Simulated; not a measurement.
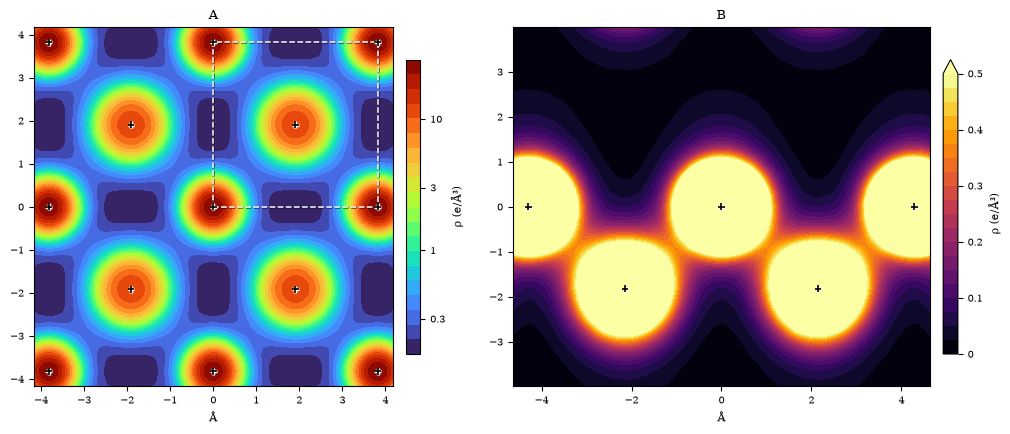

The valence pseudo-density of 2 systems, each on a plane through atoms (crosses mark nuclei in the plane).

Method: DFT PBEsol, scalar-relativistic, plane waves, PAW.

System 1: MnPt$_{3}$, the (010) plane of the conventional cell. Space group Pm-3m; computed without spin polarisation.

```
Mn Pt
1.0
     3.82033    0.00000    0.00000
     0.00000    3.82033    0.00000
     0.00000    0.00000    3.82033
Mn Pt
1 3
Direct
  0.00000 0.00000 0.00000
  0.00000 0.50000 0.50000
  0.50000 0.00000 0.50000
  0.50000 0.50000 0.00000
```

System 2: HgTe, the (010) plane of the conventional cell. Space group I-4m2.

```
CELL_PARAMETERS angstrom
3.03343 3.03343 0.00000
-3.03343 3.03343 0.00000
0.00000 0.00000 7.28023
ATOMIC_POSITIONS crystal
Hg 0.00000 0.00000 0.00000
Hg 0.50000 0.50000 0.50000
Te 0.00000 0.50000 0.25000
Te 0.50000 0.00000 0.75000
```

Which map belongs to which system?

Panel A is system 1, MnPt$_{3}$: the plane holds Mn and Pt. Mn–Pt (2.70 Å): ρ is about 0.35 e/Å³ halfway. Panel B is system 2, HgTe: the plane holds Hg and Te. Hg–Te (2.81 Å): ρ is about 0.37 e/Å³ halfway.

Wall times: PBEsol single point (2 atoms), 47 s; PBEsol cell relaxation (4 atoms), 76 s. They ran on one thread of Arm Neoverse V1. Each time covers all that its run computed. The hosts were shared, so the times are rough. The program was a development build.
